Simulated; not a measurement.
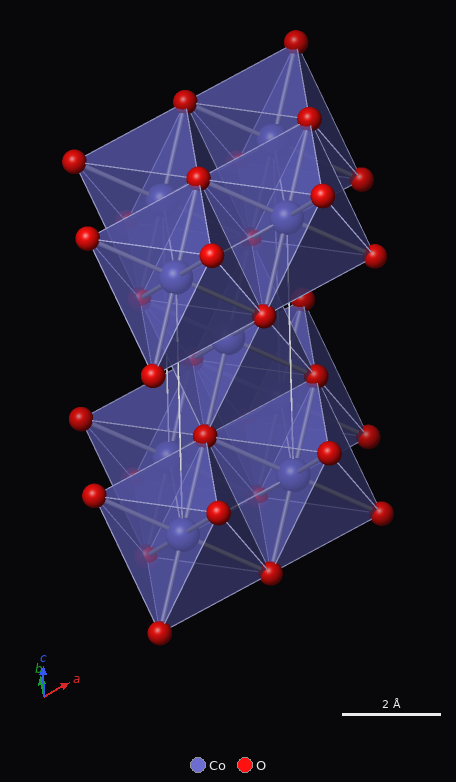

Figure 1. The structure as given in the input (polyhedral view of the reduced cell, seen at an oblique angle; polyhedra are completed across the faces of the cell). An atom can appear more than once, as a periodic image.

# Band-structure calculation of CoO

CoO (R-3m, 4 atoms in the cell), computed with DFT PBE, scalar-relativistic, plane waves, PAW, spin-polarised.

The structure derives from an entry of the Crystallography Open Database. Figures and captions count atoms from 1; the log counts them from 0 in places.

**What the program printed**
```
Warning: checkpoint.read: spin seed differs: saved bbd14f25cb1a…, current a58714208bc4…; the loaded state replaces the seed-built initial guess (but the starting_ns of a DFT+U solve that opens without the state's occupation matrices), so the run may converge into the producing seed's basin, or, where the symmetry group that follows from this deck's starting moments and starting_ns does not hold the saved magnetisation, lose that magnetisation at its first build. Where atoms have moved since the state was saved, this difference can also decide whether moments are moved with them. A self-consistent run of this deck without the state starts from its starting moments and, under a DFT+U term, its starting_ns
basis.fft_grid_basis auto: the FFT boxes are laid along the combinations [[1, 0, -1], [0, 1, -1], [0, 0, 1]] of the cell's own vectors, 2.824, 2.824 and 5.588 Å long. The dense box has 20×20×40 points. Along the cell's own vectors, as sized, it would have 40×40×40, 4.00 times as many. Of the 12 symmetry operations that the crystal satisfies within crystal.symmetry.tolerance (time reversal apart; of a slab, those that keep its plane) the dense box along the cell's own vectors carries 12, and the one as laid loses 8 of those. basis.fft_grid_basis: typed keeps the cell's own vectors: state it where this run's energies or levels are differenced outside the engine with another run's, or held beside a run that keeps those vectors.
scf.n_extra_bands = 19 over 23 filled bands (N_el = 46.0): the run solves 42 bands
Engine: dft, x86_64-unknown-linux-gnu
Pseudopotentials: kind: paw
Pseudopotential: Co, paw, valence charge 17, recommended cutoff 420 eV (normal), Co.paw
Pseudopotential: O, paw, valence charge 6, recommended cutoff 420 eV (normal), O.paw
Functional definition: PBE
  parameter kappa = 0.804
  parameter beta = 0.06672455060314922
  exchange = pbe_x(kappa = kappa, mu = beta*pi^2/3)
  correlation = pbe_c(beta = beta)
Crystal: 4 atoms, lattice volume = 36.911 Å³
Basis set: ecut = 420 eV, 737 PW (Γ), FFT grids on a1−a3, a2−a3, a3, exchange–correlation on 40×40×80 points (8 copies of the dense FFT grid, shifted against one another)
Bands: 42, of which v1, the nominal top of the filled ones, is band 23 counted from 1 (22 counted from 0)
Symmetry: 12 space group operations
Space group: R-3m (ITA 166), of the structure as read, at distance tolerance 3.3e-5 Å
Magnetic group: BNS 166.102 (UNI 1332), of the structure as read, at distance tolerance 3.3e-5 Å
k-points: 288 of 2744
Non-local potential: Co, projectors of the file, l = 0: 3, l = 1: 2, l = 2: 3, l = 3: 1
Non-local potential: O, projectors of the file, l = 0: 2, l = 1: 2, l = 2: 1
PAW form: soft (Blöchl's): semilocal exchange-correlation on the pseudo side does not see the compensation charge
PAW one-centre angular grid: Co, 590 points (default); XC on 64 Gauss nodes
PAW one-centre angular grid: O, 110 points (default); XC on 64 Gauss nodes
Initial density: read from a saved state, or passed on in memory by an earlier SCF of this step, an earlier step, the calling program or the single point that the run made first
Stability of the state it starts from, as read at its close in the collinear treatment: not read negative (Ritz values of 1 − χ₀K, real part plus size of imaginary part, from 1.0 to 1.4, by its mixing steps under the symmetry group of the SCF that read it); its run was given moments
Starting moments: Σ|m| = 5.16 μB on 2 of 4 sites; this step starts from the density that it was given
Initial wavefunctions: pseudopotential atomic-orbital guess
Functional: x = pbe(κ = 0.804, μ = 0.2195149727645171), c = pbe(β = 0.06672455060314922)
the translation (0.5, 0.5, 0.5) carries every atom to within crystal.symmetry.tolerance of an atom of its element with the starting moment reversed, but both spin channels are solved: the run starts from a saved state that isn't shown to keep it, or this solve from the single point that its walk made first
iter 1 solved again at ethr=1.29e-8 eV; its pass at ethr=3.10e-3 eV (dr2=5.93e-6 eV) is discarded
SCF iter   1: F=—  HF=-11384.656175 eV  |F-HF|=—  |Δ(HF+E_count)|=         —  Δρ=2.25e-7 (↑2.07e-7 ↓2.25e-7)  dr2=1.44e-11  dr2_m=4.60e-12  M=0.000 μB ∫|m|=5.058 μB  β_m=0.30  ethr=1.29e-8  ⟨swp⟩=4.7  Hψ=184494  notcnv=0  defer=19
eigensolver tolerance schedule: the retry pair's looser diagonalisation over-reported the residual by 413490.95 of it (diagonalisation noise at an unbounded share of the residual, at the tolerance the schedule requests for it); recorded, not acted on — ethr = c·dr2/N_el stays at c = 1.0e-1
preconditioner: auto → Kerker (q_TF=auto, 2.830 Å⁻¹)  [metal: Δε(μ)=0.002 eV  Ē_g=20.888 eV  σ=0.050 eV  W_gap=0.02  n_scr=16 (ndim 8)  ℏωp=33.5 eV  f_vac=0.000  D(μ)=5.00/eV (n_scr^D=68)]
spin=Collinear: Kerker preconditioning applied to the charge; magnetization (m = ρ↑ − ρ↓) channel mixes plain (no charge-response kernel on spin).
SCF iter   2: F=-11384.656175 eV  HF=-11384.656175 eV  |F-HF|=1.82e-12  |Δ(HF+E_count)|=   1.66e-7  Δρ=1.96e-7 (↑1.63e-7 ↓1.96e-7)  dr2=1.32e-11  dr2_m=3.55e-12  M=0.000 μB ∫|m|=5.058 μB  ethr=1.00e-12  ⟨swp⟩=6.7  Hψ=79727  notcnv=0
SCF 1 converged in 2 iterations: F = -11384.656175 eV  dr2 = 1.32e-11
  greatest PAW one-centre occupation: 1.003 electrons in one spin orbital (limit 2), on the Co atom at site 2 (counted from 0), in its partial waves of l = 1
NSCF: frozen V_eff on 101 k-points
the translation (0.5, 0.5, 0.5) carries every atom to within crystal.symmetry.tolerance of an atom of its element with the starting moment reversed, but both spin channels are solved: the SCF whose density it solves on was not solved under it
NSCF: frozen V_eff on 891 k-points
the translation (0.5, 0.5, 0.5) carries every atom to within crystal.symmetry.tolerance of an atom of its element with the starting moment reversed, but both spin channels are solved: the SCF whose density it solves on was not solved under it
SCF converged after 2 iterations
Magnetization: 0.0000 μB (23.0000 up, 23.0000 down)
Absolute magnetization: 5.0583 μB (∫|ρ↑−ρ↓|, with the PAW one-centre terms)
Spin contamination: 2.5318 ħ² per cell (⟨S²⟩ above its minimum at these occupations)
Per-site moments (μB) at R_I (Å): [(2.343186244838835, 0.8695332953637429), (2.824670454732662e-7, 0.8695332953637432), (-2.3431852949565477, 0.8695338554655667), (2.8246704530566607e-7, 0.8695332953637429)]
Free energy (F): -11384.656175 eV
Harris-Foulkes:  -11384.656175 eV  (|F-HF|=1.82e-12)
Internal energy: -11384.649927 eV  (E = F + TS)
E sigma→0 (E₀):  -11384.653051 eV
Entropy (-TS):   -0.006248 eV (-1.562 meV/atom)
Fermi energy:    14.729004 eV
--- Per-component energies (eV) ---
  E_band       = -576.307937
  E_kinetic    = 1238.639815
  E_local      = -6725.270584  (includes V_loc(G=0)·N_el)
  E_nonlocal   = 1025.901658
  E_hartree    = 2765.201102
  E_xc         = -458.595910
  E_vxc        = -589.479681  (∫ρ·V_xc dr)
  E_paw        = -3352.865586  (= ΣΔE_a)
  E_vpaw       = -1056.506277  (= ΣTr[D̂ρ^β])
  E_aug_tail   = 0.004789  (compensation charges beyond the density's cutoff)
  E_ewald      = -5877.665212
  E_smearing   = -0.006248  (= −TS)
  E_closure    = -0.000000  (closes the sum)
  Σ components = -11384.656175   (vs F -11384.656175, Δ=0.00e0)
--- Forces (eV/Å), atoms counted from 1 ---
  atom   1  Co     0.00000000     0.00000000    -0.00000000
  atom   2  O      0.00000565     0.00000565    -0.00000565
  atom   3  Co     0.00000000    -0.00000000     0.00000000
  atom   4  O     -0.00000565    -0.00000565     0.00000565
  max |Σ_I F_I| component: 8.47e-22 eV/Å
--- Stress (GPa, compression-positive) ---
        0.003278       0.002946      -0.002946
        0.002946       0.003278      -0.002946
       -0.002946      -0.002946       0.003278
  P = ⅓ Tr σ = 0.0033 GPa (0.033 kbar)
--- Band table (eV; the first three rows and the last of 576) ---
  k-point 0 ↑: bands = ["-82.0877", "-79.1835", "-45.4864", "-45.2814", "-45.2814", "-42.5484", "-42.4925", "-42.4925", "-5.6633", "-4.6198", "6.0862", "9.6367", "9.6367", "10.9035", "11.5398", "12.0865", "12.0865", "12.0917", "12.0917", "12.7496", "12.7496", "13.9130", "14.1447", "14.1447", "16.2408", "16.4018", "16.4018", "21.1320", "23.1630", "30.9611", "30.9611", "31.1802", "31.2289", "34.9130", "34.9130", "36.4507", "37.9021", "38.3552", "38.3552", "39.1001", "40.6671", "40.6671"]
  k-point 1 ↑: bands = ["-82.0874", "-79.1832", "-45.4859", "-45.2844", "-45.2822", "-42.5480", "-42.4960", "-42.4934", "-5.6027", "-4.5970", "6.1895", "9.5561", "9.6500", "10.7046", "11.4125", "11.6616", "11.7267", "12.2193", "12.3525", "12.8191", "12.9614", "13.9276", "14.1642", "14.1954", "16.2406", "16.3871", "16.6182", "21.4717", "23.1171", "30.3146", "30.7458", "31.0693", "31.3378", "34.1666", "34.4923", "36.3150", "38.1557", "38.5094", "38.5659", "38.7004", "40.1133", "41.3381"]
  k-point 2 ↑: bands = ["-82.0865", "-79.1822", "-45.4847", "-45.2929", "-45.2843", "-42.5465", "-42.5058", "-42.4958", "-5.4290", "-4.5312", "6.4833", "9.3203", "9.6812", "10.1219", "10.7109", "11.3419", "11.6853", "12.2954", "12.4866", "12.9972", "13.1627", "13.9397", "14.2132", "14.3349", "15.9609", "16.3489", "17.5035", "22.2903", "23.0265", "28.9520", "29.8356", "31.1697", "31.3203", "33.0573", "33.5757", "35.3747", "36.7005", "38.9660", "39.1712", "40.1464", "40.6312", "42.2144"]
  k-point 287 ↓: bands = ["-82.0877", "-79.1835", "-45.4863", "-45.2814", "-45.2814", "-42.5484", "-42.4925", "-42.4925", "-5.1845", "-5.1771", "7.8044", "7.9902", "9.9563", "9.9563", "10.9849", "10.9849", "12.1221", "12.1221", "12.1376", "13.9098", "13.9098", "13.9667", "14.0746", "14.0746", "16.0226", "16.0226", "18.6613", "18.8719", "25.6679", "25.8653", "32.6995", "32.6995", "32.9148", "32.9148", "36.0428", "36.0883", "37.8208", "37.8208", "37.9601", "37.9601", "39.5279", "39.7199"]
--- Löwdin populations: 4 sites ---
  site symbol       q [e]    m [muB]
     0     Co     15.9549     2.3640
     1      O      6.9263     0.0000
     2     Co     15.9549    -2.3640
     3      O      6.9263     0.0000
  spilling = 0.005166 (of n_electrons = 46.000000)
--- Bader charges: 4 sites ---
  site symbol  charge [e]  shift [e]    m [muB]
     0     Co      1.1885     0.0030     2.3978
     1      O     -1.1885     0.0030     0.0000
     2     Co      1.1885     0.0030    -2.3978
     3      O     -1.1885     0.0030     0.0000
  estimated error of the sums over rays = 3.2e-4 e
```

**File bader_charges.tsv**
```
# site	symbol	x_ang	y_ang	z_ang	partial_charge_e	electrons	volume_ang3	relative_density_drop	shared_charge_e	partial_wave_shift_e	spin_moment_mub
# quadrature_error_electrons = 3.2e-4
0	Co	0.0000	0.0000	0.0000	1.18850	25.81150	8.76	-	1.18850	0.00300	2.39782
1	O	2.1026	2.1026	1.8910	-1.18850	9.18850	9.69	-	-1.18850	0.00300	0.00000
2	Co	-4.6286	-4.6286	4.6286	1.18850	25.81150	8.76	-	1.18850	0.00300	-2.39782
3	O	-2.5260	-2.5260	6.5196	-1.18850	9.18850	9.69	-	-1.18850	0.00300	0.00000
```

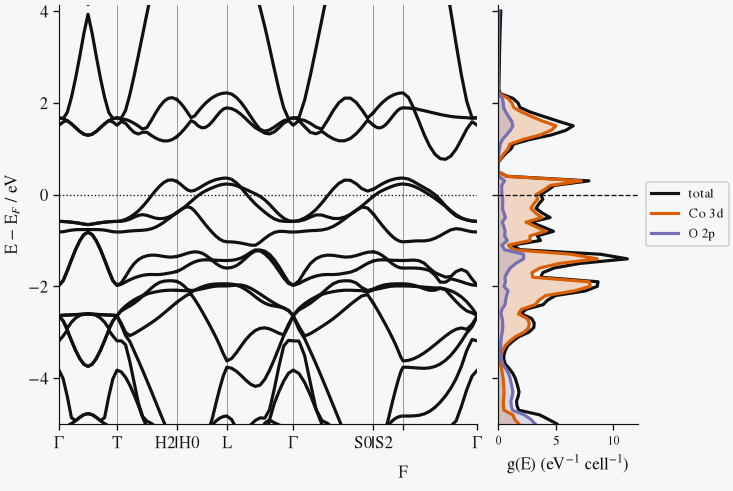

Figure 2. Band structure along Γ–T–H2|H0–L–Γ–S0|S2–F–Γ and density of states (projected on Löwdin-orthogonalised atomic shells), with energies from the Fermi level. Bands cross the Fermi level: a metal at this level of theory.

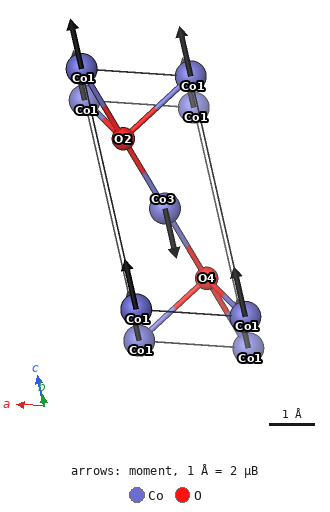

Figure 3. Magnetic moments of the sites as black arrows (ball-and-stick view of the reduced cell, seen at an oblique angle; atoms are numbered from 1 in the order of the input); small moments hardly show. The run is collinear, so the axis drawn is arbitrary. Site moments: Co1 (2.34 μB); Co3 (−2.34 μB). They are counted near the atoms and needn't add up to the moment of the cell.

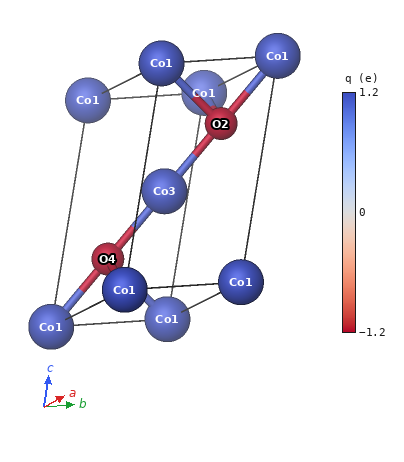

Figure 4. Bader charges, as the colour of each atom (ball-and-stick view of the reduced cell, seen at an oblique angle; atoms are numbered from 1 in the order of the input). By element: Co +1.19 and O −1.19 e.

The run was set up as follows.

**Input**
```yaml
crystal:
  lattice:
    - [-2.4201285387, -2.4201285387, 4.4169394822]
    - [-4.4169394822, -2.4201285387, 2.4201285387]
    - [-2.4201285387, -4.4169394822, 2.4201285387]
  atoms:
    - { symbol: Co, position: [0.0, 0.0, 0.0], spin: 2.58 }
    - { symbol: O, position: [1.2500000668, -0.7499999332, -0.7499999332] }
    - { symbol: Co, position: [0.5, 0.5, 0.5], spin: -2.58 }
    - { symbol: O, position: [1.7499999332, -0.2500000668, -0.2500000668] }
basis:
  ecutwfc: 420
  ecutrho_ratio: 4
kpoints:
  mp_grid: { grid: [14, 14, 14] }
  band_path:
    path:
      - [[0.0, 0.0, 0.0], [1.0, 1.0, 1.0], [1.0, 0.72870408, 1.27129592]]
      - [[0.27129592, 0.0, 0.72870408], [0.5, 0.0, 0.5], [0.0, 0.0, 0.0], [0.0, -0.36435204, 0.36435204]]
      - [[0.63564796, 0.36435204, 1.0], [0.5, 0.5, 1.0], [0.0, 0.0, 0.0]]
    npoints: 14
hamiltonian:
  xc: pbe
scf:
  occupations: { method: gaussian, width: 0.05 }
  lower_state_search: "off"
  n_extra_bands: 19
output:
  forces: true
  stress: true
  eigenvalues: true
  populations: true
  dos: { projected: true, de: 0.02, nscf_kmesh: { grid: [21, 21, 21] } }
  bader: true
magnetization:
  spin_polarized: true
checkpoint:
  read: start.run
  write: ck
  compress: false
  write_wavefunctions: false
  write_every: 100000
```

Launch command:
```bash
dft run input.yaml --threads 1 --pin off --max-ram 2560MiB --backend cpu --events-out ev --progress --plain --runs-dir out
```

**Summary**

```json
{"quantity": "outcome", "value": "converged"}
{"quantity": "space group (tolerance 0.01 Å)", "value": "R-3m (166)"}
{"quantity": "electrons treated", "value": "46"}
{"quantity": "free energy", "value": "−11384.6562 eV"}
{"quantity": "Fermi energy", "value": "14.729 eV"}
{"quantity": "gap on the k-point mesh", "value": "none (metallic)"}
{"quantity": "net moment of the cell", "value": "0.00 μB"}
{"quantity": "integrated absolute moment", "value": "5.06 μB"}
{"quantity": "pressure", "value": "0.00 GPa"}
{"quantity": "largest force (length of the vector)", "value": "under 0.001 eV/Å"}
{"quantity": "hardware", "value": "1 thread of Intel Xeon @ 2.50GHz (Skylake/Cascade Lake), 64 GiB of memory available, shared host"}
{"quantity": "wall time", "value": "2.8 min"}
{"quantity": "peak memory", "value": "1.6 GiB"}
```

**Remarks**

Warnings of the run: no lower state was ruled out.
